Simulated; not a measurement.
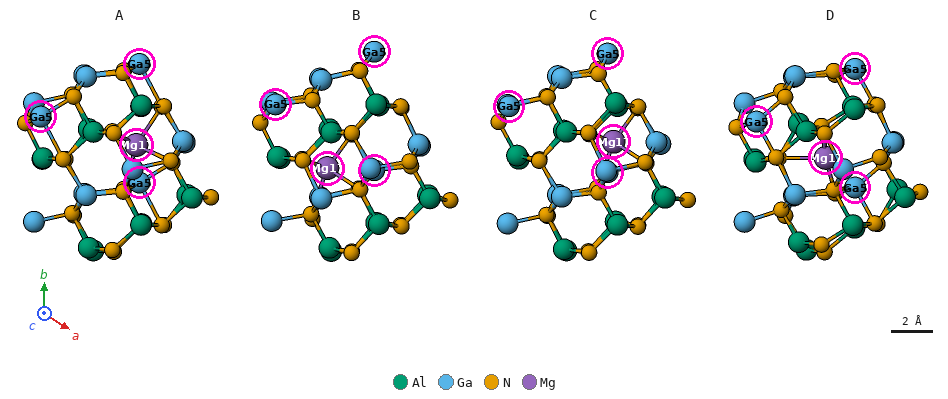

4 geometries from a converged minimum-energy path of a defect cell of composition MgAl4Ga4N8 (cell charge +2) (17 atoms in the cell), shuffled. A ball-and-stick model of the atoms within 5.2 Å of the middle of the path, seen along the c axis. The atoms that move most are ringed. Bonds to atoms that aren't drawn are left out.

Computed with DFT PBE, scalar-relativistic, plane waves, PAW. Set-up: plane-wave cutoff 420 eV; k-point mesh 2 × 2 × 2; Gaussian smearing 0.02 eV; 5 movable images; climbing image.

### Which frame is the top of the path?

D. In order along the path, whose images run from 0 to 6: C (image 0, 0.00 eV), A (image 1, +0.41 eV), D (image 3, +1.88 eV), B (image 6, 0.00 eV). The Mg atom travels furthest, 3.17 Å from end to end, along [−1 −1 0], on a path that bends up to 0.20 Å away from the straight line. At the highest image its nearest neighbour (N) is 1.85 Å away, against 2.02 Å at the start, and the surrounding atoms stand up to 0.91 Å off the mean of their end positions.

Limits of the set-up: the periodic images lie only 6.0 Å apart, so the values are limited by the cell's size; the cell is charged, on a uniform background, and energies carry no finite-size correction.

Timing: the PBE path search behind this (17 atoms in its input) needed 94 s (wall time) on 4 threads of Intel Xeon 6975P-C (Granite Rapids), with a peak memory of 1.1 GiB. Command: `dft run input.yaml --threads 4 --pin off --max-ram 8192MiB --backend cpu --events-out ev --progress --plain --runs-dir out`. The host was shared, and the program was a development build.
